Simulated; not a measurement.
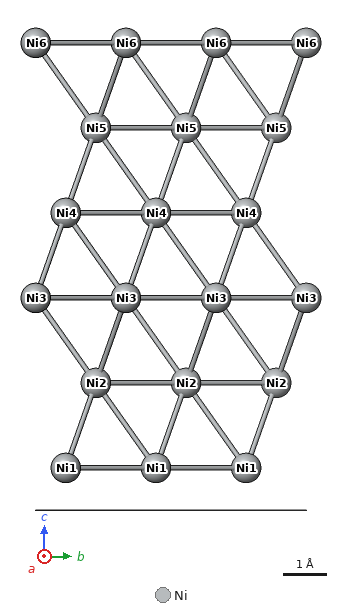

Reference structure: a (1 1 1) slab of Ni as cut from the relaxed bulk. The picture is a ball-and-stick view of the 3 × 3 repeat of the cell, outlined in the plane, without the vacuum, seen along the a axis.

Method: DFT PBEsol, scalar-relativistic, plane waves, PAW. Settings: plane-wave cutoff 420 eV; occupations gaussian; smearing width 0.1 eV; collinear spin. The k-mesh is chosen for each cell (15×15×17, 15×15×1).

Now this is done to it. The atoms of the slab are relaxed at the bulk's in-plane cell.

Predict the response.

The surface energy (mean of the two faces) falls from 2.35 to 2.34 J/m². The top spacing, between the Ni and Ni planes, goes from 2.00 to 1.97 Å (−1.4 %), the bottom one (Ni to Ni) from 2.00 to 1.97 Å (−1.4 %). The lattice vectors keep their values. The largest moves relative to the layer's centre, 0.030 Å, are those of Ni1 and Ni6. Ni6 goes along the normal (−c). Near-neighbour distances before and after: Ni–Ni 2.449 → 2.425 to 2.450 Å.

Wall-clock times, where recorded: PBEsol single point (2 runs), 14 to 51 s each; PBEsol relaxation (6 atoms), 2.1 min. They ran on 2 threads of Arm Neoverse V2. This isn't a like-for-like benchmark. The hosts were shared, and the program was a development build.
